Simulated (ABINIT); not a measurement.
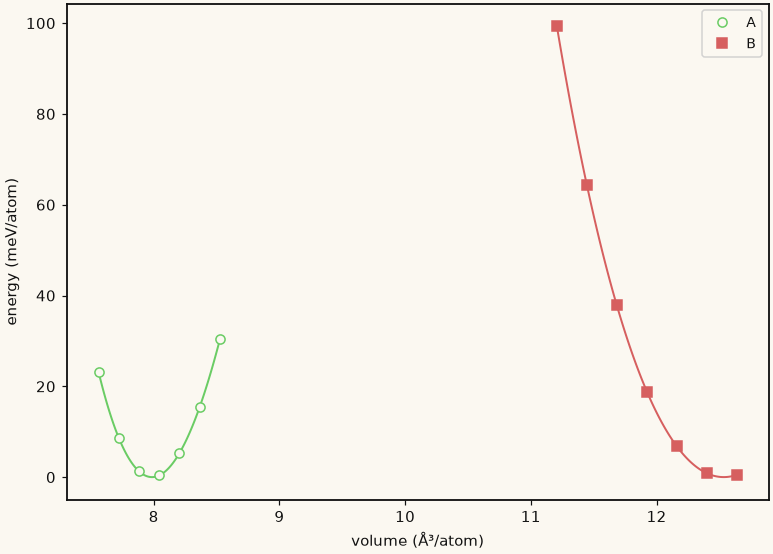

The figure compares two calculations of the energy against volume, each curve from its own zero. The first is for SnO₂, space group P4_2/mnm (No. 136).

The cell holds 6 atoms.

Calculation (ABINIT 10.8.3): plane-wave DFT, no spin polarisation; energies at scaled volumes of the given cell, shape and fractions fixed, counted from the fit's minimum, third-order Birch-Murnaghan fit. Level: PBE.

k mesh 6×6×8; occupations Fermi–Dirac; smearing width 0.05 eV; potentials JTH PAW PBE v2.0; wave cutoff 625.9 eV; program settings ecut fine grid 1224.51 eV.

In the second, Sn is replaced by Si on all its sites, which gives SiO₂ in the same structure.

### Which of A and B is the second calculation, and what did the change do?

A. The equilibrium volume falls from 12.53 to 7.99 Å³/atom (−36 %) and the bulk modulus rises from 185 to 298 GPa (+61 %).

For both, limits of the calculation: pressures at fixed basis lie under the slope of the energies; the atomic fractions, and in a volume scan the shape, are frozen while scaling, which makes layered, chain and framework solids too stiff.

V0 and the bulk modulus come from third-order Birch–Murnaghan fits.

Cost: of two timed runs behind this (PBE equation of state; inputs of 6 atoms), the shorter took 9.8 min of wall time and the longer 18 min, on one thread of Arm Neoverse V1 or Intel Xeon Platinum 8375C (Ice Lake). Launch command: `abinit run.abi > log 2>&1`. The hosts were shared, so the times are rough.
